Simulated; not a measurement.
Si$_{27}$Ge$_{4}$Ru (cell with a defect)

The calculation's input:

```
crystal:
  lattice:
    - [-5.5007066959, 5.5007066959, 5.5007066959]
    - [5.5007066959, -5.5007066959, 5.5007066959]
    - [5.5007066959, 5.5007066959, -5.5007066959]
  atoms:
    - { symbol: Ru, position: [0.2528964932, 0.2528964932, 0.2528964932], spin: 2.0 }
    - { symbol: Si, position: [0.7528964932, 0.7528964932, 0.2528964932] }
    - { symbol: Si, position: [0.7528964932, 0.2528964932, 0.7528964932] }
    - { symbol: Si, position: [0.2528964932, 0.7528964932, 0.7528964932] }
    - { symbol: Si, position: [0.5, 0.75, 0.75] }
    - { symbol: Si, position: [0.0, 0.25, 0.75] }
    - { symbol: Si, position: [0.0, 0.75, 0.25] }
    - { symbol: Si, position: [0.5, 0.25, 0.25] }
    - { symbol: Si, position: [0.25, 0.25, 0.5] }
    - { symbol: Si, position: [0.75, 0.75, 0.5] }
    - { symbol: Si, position: [0.75, 0.25, 0.0] }
    - { symbol: Si, position: [0.25, 0.75, 0.0] }
    - { symbol: Si, position: [0.25, 0.5, 0.25] }
    - { symbol: Si, position: [0.75, 0.0, 0.25] }
    - { symbol: Si, position: [0.75, 0.5, 0.75] }
    - { symbol: Si, position: [0.25, 0.0, 0.75] }
    - { symbol: Si, position: [0.5, 0.7471035068, 0.5] }
    - { symbol: Si, position: [0.0, 0.2471035068, 0.5] }
    - { symbol: Si, position: [0.0, 0.7471035068, 0.0] }
    - { symbol: Si, position: [0.5, 0.2471035068, 0.0] }
    - { symbol: Si, position: [0.5, 0.5, 0.7471035068] }
    - { symbol: Si, position: [0.0, 0.0, 0.7471035068] }
    - { symbol: Si, position: [0.0, 0.5, 0.2471035068] }
    - { symbol: Si, position: [0.5, 0.0, 0.2471035068] }
    - { symbol: Si, position: [0.7471035068, 0.5, 0.5] }
    - { symbol: Si, position: [0.2471035068, 0.0, 0.5] }
    - { symbol: Si, position: [0.2471035068, 0.5, 0.0] }
    - { symbol: Si, position: [0.7471035068, 0.0, 0.0] }
    - { symbol: Ge, position: [0.0, 0.5, 0.5] }
    - { symbol: Ge, position: [0.5, 0.0, 0.5] }
    - { symbol: Ge, position: [0.5, 0.5, 0.0] }
    - { symbol: Ge, position: [0.0, 0.0, 0.0] }
  host:
    lattice:
      - [5.5007066959, 0.0, 0.0]
      - [0.0, 5.5007066959, 0.0]
      - [0.0, 0.0, 5.5007066959]
    atoms:
      - { symbol: Si, position: [0.2528964932, 0.2528964932, 0.2528964932] }
      - { symbol: Si, position: [0.0, 0.5, 0.5] }
      - { symbol: Si, position: [0.5, 0.5, 0.0] }
      - { symbol: Si, position: [0.5, 0.0, 0.5] }
      - { symbol: Si, position: [0.7471035068, 0.2528964932, 0.7471035068] }
      - { symbol: Si, position: [0.7471035068, 0.7471035068, 0.2528964932] }
      - { symbol: Si, position: [0.2528964932, 0.7471035068, 0.7471035068] }
      - { symbol: Ge, position: [0.0, 0.0, 0.0] }
basis:
  ecutwfc: 420
  xc_grid: 2
kpoints:
  mp_grid: { grid: [3, 3, 3], shift: [0.0, 0.0, 0.0] }
hamiltonian:
  xc: pbe
scf:
  occupations: { method: gaussian, width: 0.02 }
output:
  forces: true
  stress: false
  eigenvalues: true
  populations: true
  charged_corrections:
    defect_position: [0.25289649, 0.25289649, 0.25289649]
    epsilon: [[13.5243, 0.0, 0.0], [0.0, 13.5243, 0.0], [0.0, 0.0, 13.5243]]
  write_density: true
  write_potential: true
  elf: true
  volumetric_format: npy
magnetization:
  spin_polarized: true
relax:
  adjacent_minimum: "off"
  f_tol: 0.025
  max_steps: 45
```

Launched as:

```sh
dft run input.yaml --threads 4 --pin off --max-ram 10240MiB --backend cpu --events-out ev --progress --plain --runs-dir out
```

The fields are those of the relaxed geometry.

The program warned that a starting moment wasn't kept; spin-polarised, but the moments vanished.

The calculation used an electronic-structure code, DFT PBE, scalar-relativistic, plane waves, PAW.

The density is the valence pseudo-density of a PAW calculation; it isn't the true density close to the nuclei.

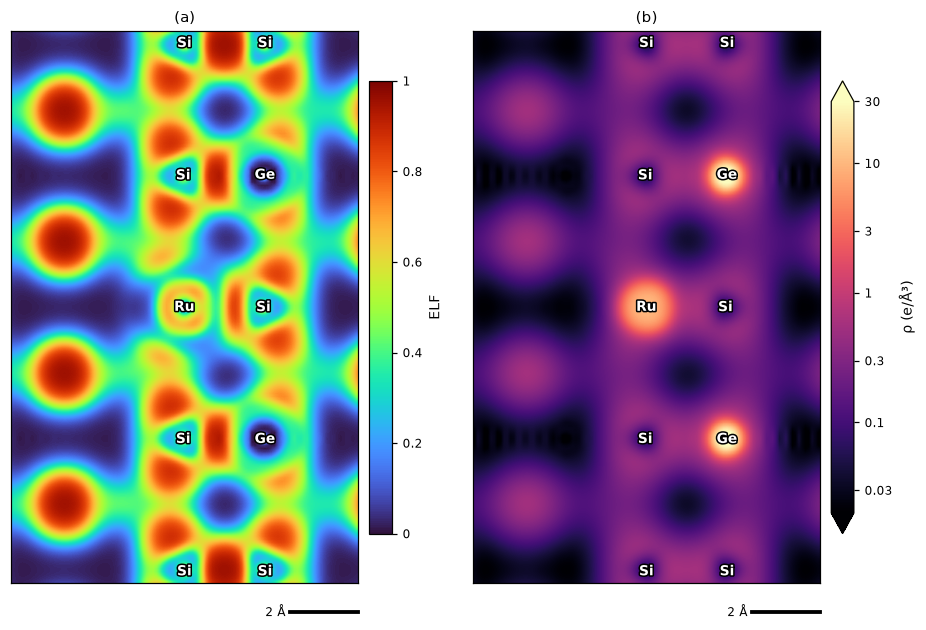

Figure 1. (a) electron localisation function; (b) valence electron density on the (110) plane of the calculation cell.

Q: Interpret the plot.

A: Atoms in the plane: Ru, Si and Ge.
Si–Ru (2.33 Å): the density is about 0.7 e/Å³ at the midpoint; the ELF peaks at about 0.85 in the valence shell of Si, 0.8 Å from its nucleus, and is about 0.60 at the midpoint.
Si–Si (2.38 Å): ρ at the midpoint is about 0.55 e/Å³; the ELF peaks at about 0.95 between the atoms, as expected for a covalent bond.
Si–Ge (2.41 Å): ρ at the midpoint is about 0.51 e/Å³; the ELF peaks at about 0.95 between the atoms; a covalent bond.
Between the atoms the lowest density in this plane is 0.008 e/Å³.
The features right at Ru lie inside the PAW spheres, where the map follows smoothed inner orbitals and isn't to be read closely.

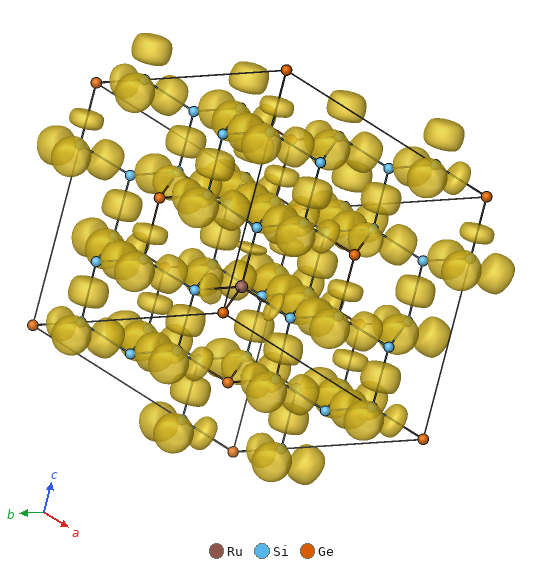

Figure 2. Isosurface of the electron localisation function at 0.75 (yellow), seen at an oblique angle. Only the valence region is drawn (cores and ρ < 0.01 e/Å³ removed). Sticks mark near contacts.

Q: Where are the electrons localised?

A: The ELF exceeds this value in 15 regions between bonded Ge–Si atoms (shared pairs), 45 regions between bonded Si–Si atoms (shared pairs) and three lobes of the valence shell of Si pointing towards Ru (polar bonds), counted in one cell of 32 atoms. Regions shared between cells count once. Profiles from the grid: Si–Si (2.37 Å): the ELF peaks at about 0.95 between the atoms: localised, covalent bonding.

Q: Metal or insulator at this level of theory?

A: It is gapped, with a Kohn–Sham gap of 0.85 eV at the computed k-points (the band edges may lie off the mesh, which would make the gap smaller).

Time and hardware: the PBE relaxation behind this (32 atoms in its input) took 63 s (wall time) on 4 threads of AMD EPYC 9R45 (Zen 5), with a peak memory of 2.3 GiB. The machine was shared, and the program was a development build.
